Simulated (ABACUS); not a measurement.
**Electronic-structure run of MnS (part 1 of 3)**

System: MnS (4 atoms in the cell).
Method: Kohn-Sham DFT of a periodic cell, PBEsol, SPMS ONCV 1.0 PBE, spin-polarised (ABACUS 3.10.1).

The structure derives from a Materials Project entry.

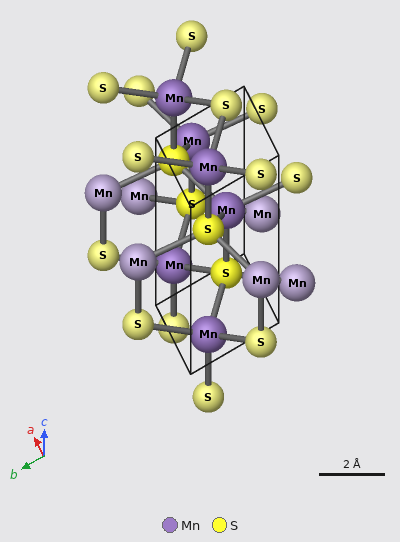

Fig. 1: The input geometry (ball-and-stick view of the cell of the calculation, repeated 2 × 1 × 1, seen at an oblique angle; neighbours outside the cell are drawn fainter). An atom can appear more than once, as a periodic image. Near neighbours in the periodic cell (some may lie outside the picture): Mn has 4 S at 2.36 to 2.42 Å; S has 4 Mn at 2.36 to 2.42 Å.

**Input**
```python
"""ABACUS run from a structure file: ASE reads it, the script writes STRU, KPT and INPUT."""
import re
import subprocess
from ase.io import read
from ase.units import Bohr

atoms = read("POSCAR")
atoms = atoms[(-atoms.numbers).argsort(kind="stable")]  # ABACUS lists atoms element by element
pseudo = {'Mn': '25_Mn_15_1.8_2.3_pbe_n_v1.0.upf', 'S': '16_S_6_1.8_1.9_pbe_n_v1.0.upf'}
orbital = {}
magmoms = [4.0, 4.0, 0.0, 0.0]
kmesh = [6, 6, 3]
params = {
    'suffix': 'MnS',
    'calculation': 'scf',
    'basis_type': 'pw',
    'pseudo_dir': './',
    'symmetry': 1,
    'dft_functional': 'pbesol',
    'ecutwfc': 97,
    'pseudo_rcut': 7,
    'nspin': 2,
    'nbands': 36,
    'ks_solver': 'dav',
    'smearing_method': 'fd',
    'smearing_sigma': 0.00367493,
    'scf_thr': 1e-08,
    'scf_nmax': 100,
    'mixing_type': 'broyden',
    'mixing_beta': 0.4,
    'cal_force': 1,
    'cal_stress': 1,
    'out_chg': 1,
    'out_pot': 2,
    'out_elf': 1,
}

symbols = atoms.get_chemical_symbols()
elements = list(dict.fromkeys(symbols))
lines = ["ATOMIC_SPECIES"] + [f"{e} {atoms.get_masses()[symbols.index(e)]:.4f} {pseudo[e]}" for e in elements]
if orbital:
    lines += ["", "NUMERICAL_ORBITAL"] + [orbital[e] for e in elements]
lines += ["", "LATTICE_CONSTANT", f"{1 / Bohr:.10f}", "", "LATTICE_VECTORS"]
lines += [" ".join(f"{x:.10f}" for x in v) for v in atoms.cell]
lines += ["", "ATOMIC_POSITIONS", "Direct"]
for e in elements:
    lines += ["", e, "0.0", str(symbols.count(e))]
    for i, p in enumerate(atoms.get_scaled_positions(wrap=False)):
        if symbols[i] == e:
            mag = "" if magmoms is None else " mag " + " ".join(str(x) for x in (magmoms[i] if isinstance(magmoms[i], list) else [magmoms[i]]))
            lines.append(" ".join(f"{x:.10f}" for x in p) + " 1 1 1" + mag)
open("STRU", "w").write("\n".join(lines) + "\n")
open("KPT", "w").write("K_POINTS\n0\nGamma\n%d %d %d 0 0 0\n" % tuple(kmesh))
open("INPUT", "w").write("INPUT_PARAMETERS\n" + "".join(f"{k:<20s}{v}\n" for k, v in params.items()))

done = subprocess.run(['mpirun', '-np', '4', 'abacus'])
if done.returncode:
    raise SystemExit(done.returncode)
log = open("OUT.MnS/running_scf.log").read()
print("final energy (eV):", re.findall(r"FINAL_ETOT_IS (\S+)", log))
```

**File POSCAR**
```
MnS
1.0
    3.9535769233      0.0000000000      0.0000000000
   -1.9767884617      3.4238980514      0.0000000000
    0.0000000000      0.0000000000      6.3425288600
Mn S
2 2
Direct
    0.6666666667      0.3333333333      0.4988446700
    0.3333333333      0.6666666667      0.9988446700
    0.3333333333      0.6666666667      0.6261543000
    0.6666666667      0.3333333333      0.1261543000
```

**File INPUT**
```
INPUT_PARAMETERS
suffix              MnS
calculation         scf
basis_type          pw
pseudo_dir          ./
symmetry            1
dft_functional      pbesol
ecutwfc             97
pseudo_rcut         7
nspin               2
nbands              36
ks_solver           dav
smearing_method     fd
smearing_sigma      0.00367493
scf_thr             1e-08
scf_nmax            100
mixing_type         broyden
mixing_beta         0.4
cal_force           1
cal_stress          1
out_chg             1
out_pot             2
out_elf             1
```

**File STRU**
```
ATOMIC_SPECIES
Mn 54.9380 25_Mn_15_1.8_2.3_pbe_n_v1.0.upf
S 32.0600 16_S_6_1.8_1.9_pbe_n_v1.0.upf

LATTICE_CONSTANT
1.8897261258

LATTICE_VECTORS
3.9535769233 0.0000000000 0.0000000000
-1.9767884617 3.4238980514 0.0000000000
0.0000000000 0.0000000000 6.3425288600

ATOMIC_POSITIONS
Direct

Mn
0.0
2
0.6666666667 0.3333333333 0.4988446700 1 1 1 mag 4.0
0.3333333333 0.6666666667 0.9988446700 1 1 1 mag 4.0

S
0.0
2
0.3333333333 0.6666666667 0.6261543000 1 1 1 mag 0.0
0.6666666667 0.3333333333 0.1261543000 1 1 1 mag 0.0
```

**File KPT**
```
K_POINTS
0
Gamma
6 6 3 0 0 0
```

Hardware: 4 threads of Intel Xeon (Sapphire Rapids), 32 GiB of memory available, shared host.

Launch command:
```bash
OMP_NUM_THREADS=1 python run_abacus.py > log
```

**The program's output**
```
ABACUS v3.10.1

               Atomic-orbital Based Ab-initio Computation at UStc

 ------------------------------------------------------------------------------------

 READING GENERAL INFORMATION
                           global_out_dir = OUT.MnS/
                           global_in_card = INPUT
                               pseudo_dir = ./
                              orbital_dir =
                                    DSIZE = 4
                                    GSIZE = 1

 READING UNITCELL INFORMATION
                                    ntype = 2
                  lattice constant (Bohr) = 1.88973
              lattice constant (Angstrom) = 1

 READING ATOM TYPE 1
                               atom label = Mn
                      L=0, number of zeta = 1
                      L=1, number of zeta = 1
                      L=2, number of zeta = 1
             number of atom for this type = 2
               magnetization of element 1 = 4

 READING ATOM TYPE 2
                               atom label = S
                      L=0, number of zeta = 1
                      L=1, number of zeta = 1
                      L=2, number of zeta = 1
             number of atom for this type = 2
               magnetization of element 2 = 0

                        TOTAL ATOM NUMBER = 4
DIRECT COORDINATES
    atom                   x                   y                   z     mag                  vx                  vy                  vz
taud_Mn1            0.6666666667        0.3333333333        0.4988446700  4.0000        0.0000000000        0.0000000000        0.0000000000
taud_Mn2            0.3333333333        0.6666666667        0.9988446700  4.0000        0.0000000000        0.0000000000        0.0000000000
taud_S1            0.3333333333        0.6666666667        0.6261543000  0.0000        0.0000000000        0.0000000000        0.0000000000
taud_S2            0.6666666667        0.3333333333        0.1261543000  0.0000        0.0000000000        0.0000000000        0.0000000000

                          Volume (Bohr^3) = 579.389
                             Volume (A^3) = 85.8565

 Lattice vectors: (Cartesian coordinate: in unit of a_0)
             +3.95358                  +0                  +0
             -1.97679             +3.4239                  +0
                   +0                  +0            +6.34253
 Reciprocal vectors: (Cartesian coordinate: in unit of 2 pi/a_0)
            +0.252936           +0.146032                  -0
                   -0           +0.292065                  -0
                   +0                  -0           +0.157666
 The esolver type has been set to : ksdft_pw

                PAO radial cut off (Bohr) = 7

 Read in pseudopotential file is 25_Mn_15_1.8_2.3_pbe_n_v1.0.upf
                     pseudopotential type = NC
          exchange-correlation functional = PBE
                 nonlocal core correction = 1
                        valence electrons = 15
                                     lmax = 2
                           number of zeta = 4
                     number of projectors = 6
                           L of projector = 0
                           L of projector = 0
                           L of projector = 1
                           L of projector = 1
                           L of projector = 2
                           L of projector = 2
 XC functional updated to : pbesol
          exchange-correlation functional = PBESOL
                PAO radial cut off (Bohr) = 7

 Read in pseudopotential file is 16_S_6_1.8_1.9_pbe_n_v1.0.upf
                     pseudopotential type = NC
          exchange-correlation functional = PBE
                 nonlocal core correction = 1
                        valence electrons = 6
                                     lmax = 2
                           number of zeta = 2
                     number of projectors = 6
                           L of projector = 0
                           L of projector = 0
                           L of projector = 1
                           L of projector = 1
                           L of projector = 2
                           L of projector = 2
 XC functional updated to : pbesol
          exchange-correlation functional = PBESOL
     initial pseudo atomic orbital number = 28
 The readin total magnetization is 8

 SETUP THE ELECTRONS NUMBER
            electron number of element Mn = 15
      total electron number of element Mn = 30
             electron number of element S = 6
       total electron number of element S = 12
            AUTOSET number of electrons:  = 42
                           occupied bands = 21
                                   NBANDS = 36
                                   NLOCAL = 36

%%%%%%%%%%%%%%%%%%%%%%%%%%%%%%%%%%%%%%%%%%%%%%%%%%%%%%%%%%%%%%%%%%%%%%%%%%%%%%%%%%%%%%%%%%%%%%%%%%%%%%%%%%
 Warning: the number of valence electrons in pseudopotential > 7 for Mn: [Ar] 3d5 4s2
 Pseudopotentials with additional electrons can yield (more) accurate outcomes, but may be less efficient.
 If you're confident that your chosen pseudopotential is appropriate, you can safely ignore this warning.
%%%%%%%%%%%%%%%%%%%%%%%%%%%%%%%%%%%%%%%%%%%%%%%%%%%%%%%%%%%%%%%%%%%%%%%%%%%%%%%%%%%%%%%%%%%%%%%%%%%%%%%%%%

 SETUP THE PLANE WAVE BASIS
 energy cutoff for charge/potential (unit:Ry) = 388
            fft grid for charge/potential = [ 48, 48, 75 ]
                        fft grid division = [ 1, 1, 1 ]
        big fft grid for charge/potential = [ 48, 48, 75 ]
                                     nbxx = 43776
                                     nrxx = 43776

 SETUP PLANE WAVES FOR CHARGE/POTENTIAL
                    number of plane waves = 74865
                         number of sticks = 1495

 PARALLEL PW FOR CHARGE/POTENTIAL
     PROC   COLUMNS(POT)             PW
        1            373          18715
        2            374          18714
        3            374          18718
        4            374          18718
 --------------- sum -------------------
        4           1495          74865
                            number of |g| = 3247
                                  max |g| = 35.0969
                                  min |g| = 0

----------- Double Check Mixing Parameters Begin ------------
mixing_type: broyden
mixing_beta: 0.4
mixing_gg0: 1
mixing_gg0_min: 0.1
mixing_beta_mag: 1.6
mixing_gg0_mag: 0
mixing_ndim: 8
----------- Double Check Mixing Parameters End ------------

 LATTICE VECTORS: (CARTESIAN COORDINATE: IN UNIT OF A0)
             +3.95358                  +0                  +0
             -1.97679             +3.4239                  +0
                   +0                  +0            +6.34253
                       right hand lattice = 1
                                   NORM_A = 3.95358
                                   NORM_B = 3.95358
                                   NORM_C = 6.34253
                           ALPHA (DEGREE) = 90
                           BETA  (DEGREE) = 90
                           GAMMA (DEGREE) = 120

 The lattice vectors have been changed (STRU_SIMPLE.cif)

(for optimal symmetric configuration:)
                             BRAVAIS TYPE = 4
                     BRAVAIS LATTICE NAME = 04. Hexagonal cell
                                    ibrav = 4
                                    IBRAV = 4
                                  BRAVAIS = HEXAGONAL CELL
                       LATTICE CONSTANT A = 3.95358
                                C/A RATIO = 1.60425
Original cell was already a primitive cell.
                        ROTATION MATRICES = 24
              PURE POINT GROUP OPERATIONS = 6
                   SPACE GROUP OPERATIONS = 12
                                       C2 = 0
                                       C3 = 2
                                       C4 = 0
                                       C6 = 0
                                       S1 = 3
                                       S3 = 0
                                       S4 = 0
                                       S6 = 0
                              POINT GROUP = C_3v
                                       C2 = 1
                                       C3 = 2
                                       C4 = 0
                                       C6 = 2
                                       S1 = 6
                                       S3 = 0
                                       S4 = 0
                                       S6 = 0
               POINT GROUP IN SPACE GROUP = C_6v

 SETUP K-POINTS
                                    nspin = 2
                   Input type of k points = Monkhorst-Pack(Gamma)
                                   nkstot = 108
                       right hand lattice = 1
(for reciprocal lattice: )
                             BRAVAIS TYPE = 4
                     BRAVAIS LATTICE NAME = 04. Hexagonal cell
                                    ibrav = 4
                       right hand lattice = 1
(for k-lattice: )
                             BRAVAIS TYPE = 4
                     BRAVAIS LATTICE NAME = 04. Hexagonal cell
                                    ibrav = 4
                       right hand lattice = 1
                        ROTATION MATRICES = 24
                               nkstot_ibz = 14
K-POINTS REDUCTION ACCORDING TO SYMMETRY
     IBZ    DIRECT_X    DIRECT_Y    DIRECT_Z  WEIGHT  ibz2bz
       1  0.00000000  0.00000000  0.00000000  0.0093       0
       2 -0.16666667  0.16666667  0.00000000  0.0556       1
       3 -0.33333333  0.33333333  0.00000000  0.0556       2
       4  0.50000000  0.50000000  0.00000000  0.0278       3
       5 -0.16666667  0.33333333  0.00000000  0.0556       7
       6  0.50000000  0.33333333  0.00000000  0.1111       8
       7  0.33333333  0.33333333  0.00000000  0.0185      14
       8  0.00000000  0.00000000  0.33333333  0.0185      36
       9 -0.16666667  0.16666667  0.33333333  0.1111      37
      10 -0.33333333  0.33333333  0.33333333  0.1111      38
      11  0.50000000  0.50000000  0.33333333  0.0556      39
      12 -0.16666667  0.33333333  0.33333333  0.1111      43
      13  0.50000000  0.33333333  0.33333333  0.2222      44
      14  0.33333333  0.33333333  0.33333333  0.0370      50

                               nkstot now = 14
[... K-POINTS DIRECT COORDINATES: 14 rows ...]

           k-point number in this process = 14
       minimum distributed K point number = 14
[... stars of the k points ...]
                             nks(nspin=2) = 28
                          nkstot(nspin=2) = 28

[... K-POINTS CARTESIAN COORDINATES: 28 rows ...]

[... K-POINTS DIRECT COORDINATES: 28 rows ...]

 SETUP PLANE WAVES FOR WAVE FUNCTIONS
     energy cutoff for wavefunc (unit:Ry) = 97
              fft grid for wave functions = [ 48, 48, 75 ]
                    number of plane waves = 11999
                         number of sticks = 439

 PARALLEL PW FOR WAVE FUNCTIONS
     PROC   COLUMNS(POT)             PW
        1            109           2999
        2            109           2999
        3            111           3001
        4            110           3000
 --------------- sum -------------------
        4            439          11999

 SETUP NONLOCAL PSEUDOPOTENTIALS IN PLANE WAVE BASIS
 Mn non-local projectors:
 projector 1 L=0
 projector 2 L=0
 projector 3 L=1
 projector 4 L=1
 projector 5 L=2
 projector 6 L=2
 S non-local projectors:
 projector 1 L=0
 projector 2 L=0
 projector 3 L=1
 projector 4 L=1
 projector 5 L=2
 projector 6 L=2
      TOTAL NUMBER OF NONLOCAL PROJECTORS = 72

 Init Non-Local PseudoPotential table :
 Init Non-Local-Pseudopotential done.

                                     npwx = 2371

 Make real space PAO into reciprocal space.
       max mesh points in Pseudopotential = 701
     dq(describe PAO in reciprocal space) = 0.01
                                    max q = 1186

 number of pseudo atomic orbitals for Mn is 4
WARNING: norm of atomic wavefunction # 3 of atomic type Mn is 0.999955, renormalized
WARNING: norm of atomic wavefunction # 4 of atomic type Mn is 0.995637, renormalized

 number of pseudo atomic orbitals for S is 2
WARNING: norm of atomic wavefunction # 1 of atomic type S is 0.999996, renormalized
WARNING: norm of atomic wavefunction # 2 of atomic type S is 0.999693, renormalized

 -------------------------------------------
 SELF-CONSISTENT
 -------------------------------------------
                                 init_chg = atomic

 PW ALGORITHM --------------- ION=   1  ELEC=   1--------------------------------

 Notice: Threshold on eigenvalues was too large.
 hsover_error=0.42 > DRHO=0.138036
 Origin diag ethr = 0.01
 New diag ethr = 0.000328656
          total magnetism (Bohr mag/cell) = 9.47719
       absolute magnetism (Bohr mag/cell) = 9.47722
                        nelec for spin up = 25.7386
                      nelec for spin down = 16.2614

 Density error is 0.138933277305
                          Error Threshold = 0.000328656157645
----------------------------------------------------------
     Energy           Rydberg                 eV
----------------------------------------------------------
 E_KohnSham     -466.2085286081      -6343.0924452662
 E_Harris       -464.1561276325      -6315.1680974178
 E_Fermi        0.5241036945         7.1307965884
----------------------------------------------------------

 PW ALGORITHM --------------- ION=   1  ELEC=   2--------------------------------
          total magnetism (Bohr mag/cell) = 9.95983437138
       absolute magnetism (Bohr mag/cell) = 9.96079742271
                        nelec for spin up = 25.9799171857
                      nelec for spin down = 16.0200828143

 Density error is 0.0424629320817
                          Error Threshold = 0.000330793517392
----------------------------------------------------------
     Energy           Rydberg                 eV
----------------------------------------------------------
 E_KohnSham     -466.2289242317      -6343.3699419616
 E_Harris       -465.6982667545      -6336.1499765852
 E_Fermi        0.5666059619         7.7090696026
----------------------------------------------------------

 PW ALGORITHM --------------- ION=   1  ELEC=   3--------------------------------
          total magnetism (Bohr mag/cell) = 9.82141059186
       absolute magnetism (Bohr mag/cell) = 9.82190278221
                        nelec for spin up = 25.9107052959
                      nelec for spin down = 16.0892947041

 Density error is 0.00912955892386
                          Error Threshold = 0.000101102219242
----------------------------------------------------------
     Energy           Rydberg                 eV
----------------------------------------------------------
 E_KohnSham     -466.2311340428      -6343.4000079844
 E_Harris       -465.4226608190      -6332.4001654594
 E_Fermi        0.5633816325         7.6652003506
----------------------------------------------------------
```
